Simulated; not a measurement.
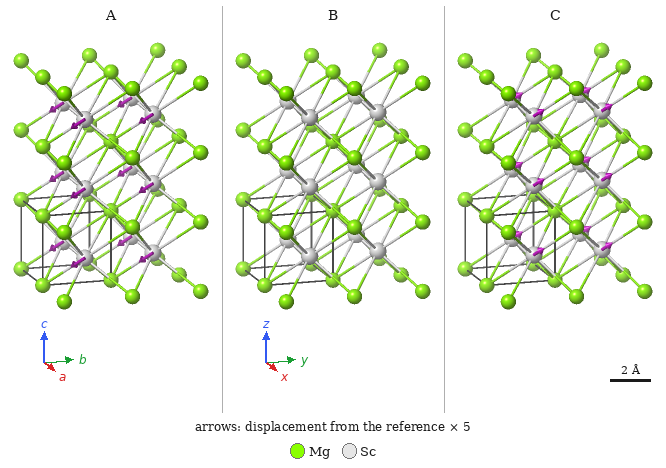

Energy scan for solid MgSc (Pm-3m), in which the whole Sc sublattice is shifted rigidly, along Cartesian [1 1 1], all else fixed. Style: ball-and-stick. Shown: the cell of the calculation, repeated 2 × 2 × 3 with one cell outlined, slightly off an axis. Purple arrows: displacements from the reference.

Computed with an electronic-structure code, DFT LDA, scalar-relativistic, plane waves, PAW. Settings: plane-wave cutoff 420 eV; k-point mesh 14 × 14 × 14; occupations gaussian; smearing width 0.15 eV; no spin polarisation. Energies (free energies at the smearing named) are counted from the cell as listed in its source, which wasn't relaxed.

> Rank the frames from lowest to highest energy.

Lowest first: B (the displacement 0.00 Å, 0.0 meV/cell), C (the displacement 0.15 Å, 39.8 meV/cell), A (the displacement −0.20 Å, 71.3 meV/cell). Over the whole scan: the lowest computed point lies at the displacement 0.00 Å (0.0 meV/cell). At the ends of the scan the energy is 71.3 meV/cell (−0.20 Å) and 71.3 meV/cell (0.20 Å). The curvature at zero is about 3.5 eV/Å² per cell. The well is symmetric. At the highest point the shortest interatomic distance is 2.92 Å, against 3.12 Å in the reference. The distortion takes the space group from Pm-3m to R3m.

Run times: 7 of the runs behind this (LDA single point; inputs of 2 atoms) took 4.8 to 18 s of wall time each (median 18 s), on one thread (processor not recorded). The program was a development build.
